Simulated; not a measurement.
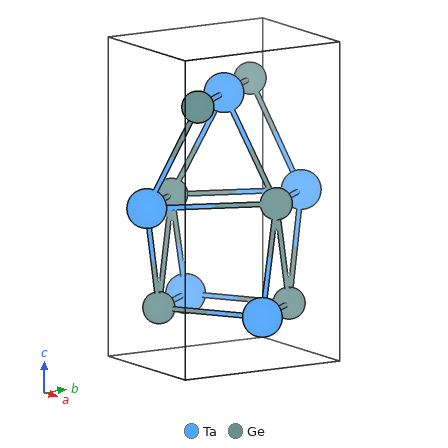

System: a slab cut from TaGe₂ (slab content Ta₄Ge₈), space group P6_222 (No. 180). The picture shows the bulk cell.

Structure:
```yaml
crystal:
  lattice:
    - [4.93990, 0.00000, 0.00000]
    - [-2.46990, 4.27810, 0.00000]
    - [0.00000, 0.00000, 6.73350]
  atoms:
    - { symbol: Ta, position: [0.50000, 0.00000, 0.50000] }
    - { symbol: Ta, position: [0.50000, 0.50000, 0.83333] }
    - { symbol: Ta, position: [0.00000, 0.50000, 0.16667] }
    - { symbol: Ge, position: [0.16401, 0.32803, 0.50000] }
    - { symbol: Ge, position: [0.83599, 0.16401, 0.83333] }
    - { symbol: Ge, position: [0.67197, 0.83599, 0.16667] }
    - { symbol: Ge, position: [0.83599, 0.67197, 0.50000] }
    - { symbol: Ge, position: [0.16401, 0.83599, 0.83333] }
    - { symbol: Ge, position: [0.32803, 0.16401, 0.16667] }
```

One of the inputs:
```
crystal:
  lattice:
    - [4.9398771312, 0.0, 0.0]
    - [-2.4699385656, 4.2780590872, 0.0]
    - [0.0, 0.0, 21.7334653159]
  atoms:
    - { symbol: Ta, position: [0.5, 0.5, 0.3450899289] }
    - { symbol: Ge, position: [0.1640129846, 0.8359870154, 0.3450899289] }
    - { symbol: Ge, position: [0.8359870154, 0.1640129846, 0.3450899289] }
    - { symbol: Ta, position: [0.0, 0.5, 0.4483633096] }
    - { symbol: Ge, position: [0.6719740309, 0.8359870154, 0.4483633096] }
    - { symbol: Ge, position: [0.3280259691, 0.1640129846, 0.4483633096] }
    - { symbol: Ta, position: [0.5, 0.0, 0.5516366904] }
    - { symbol: Ge, position: [0.8359870154, 0.6719740309, 0.5516366904] }
    - { symbol: Ge, position: [0.1640129846, 0.3280259691, 0.5516366904] }
    - { symbol: Ta, position: [0.5, 0.5, 0.6549100711] }
    - { symbol: Ge, position: [0.1640129846, 0.8359870154, 0.6549100711] }
    - { symbol: Ge, position: [0.8359870154, 0.1640129846, 0.6549100711] }
basis:
  ecutwfc: 420
kpoints:
  mp_grid: { grid: [9, 9, 1] }
hamiltonian:
  xc: pbesol
scf:
  occupations: { method: gaussian, width: 0.1 }
output:
  forces: true
  eigenvalues: true
  write_density: true
  write_potential: true
  elf: true
  volumetric_format: npy
relax:
  adjacent_minimum: "off"
  f_tol: 0.02
  max_steps: 60
efield:
  axis: 3
  dipole_correction: true
  ramp_width: 0.04
```

Launched with:
```bash
dft run input.yaml --threads 1 --pin off --max-ram 3072MiB --backend cpu --events-out ev --progress --plain --runs-dir out
```

Calculation: spacing and rumpling of the atomic planes of a slab cut from the relaxed bulk cell along the Miller plane (conventional indices), bottom to top, after all atoms relax, plane waves with PAW datasets, Γ-centred k mesh. Level: PBEsol, no spin polarisation.

```json
{"setting": "space group in which the indices count", "value": "180"}
{"setting": "Miller index h", "value": "0"}
{"setting": "Miller index k", "value": "0"}
{"setting": "Miller index l", "value": "1"}
{"setting": "top plane", "value": "TaGe2"}
{"setting": "bottom plane", "value": "TaGe2"}
{"setting": "planes", "value": "4"}
{"setting": "surface cell", "value": "(1, 1)"}
{"setting": "slab thickness as cut", "value": "6.73 Å"}
{"setting": "vacuum", "value": "15 Å"}
{"setting": "surface area", "value": "21.13 Å²"}
{"setting": "surface a", "value": "4.94 Å"}
{"setting": "surface b", "value": "4.94 Å"}
{"setting": "surface angle", "value": "120 °"}
{"setting": "slab atoms", "value": "12"}
{"setting": "wave cutoff", "value": "420 eV"}
{"setting": "k mesh", "value": "9×9×1"}
{"setting": "occupations", "value": "Gaussian"}
{"setting": "smearing width", "value": "0.1 eV"}
{"setting": "boundary", "value": "dipole corrected"}
```

What does the calculation give for the spacing change of each pair of planes? The cases: 1–2; 2–3; 3–4.

2–3 gives 0.017 Å, 1–2 0.075 Å and 3–4 0.075 Å. The spacing to next, in Å, is 2.320 for 1–2, 2.261 for 2–3 and 2.320 for 3–4.

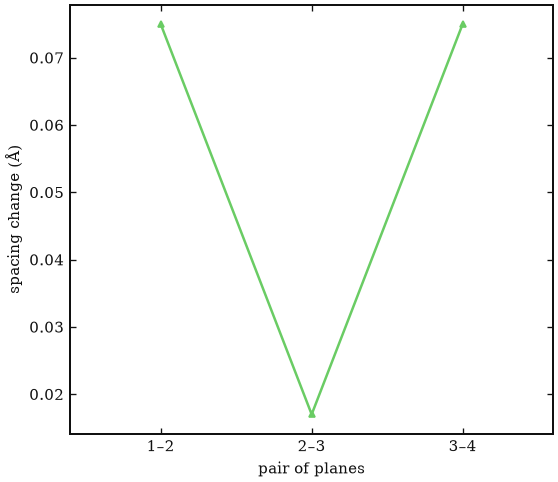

Caveats: xc potential rough in thin density.

Wall-clock times: PBEsol single point (2 runs, 9 to 12 atoms), 20 s to 3 min each; PBEsol cell relaxation (9 atoms), 2.4 min; PBEsol relaxation (12 atoms), 22 min. They ran on one thread (processor not recorded). The times give a sense of scale, and aren't a controlled comparison. The program was a development build.
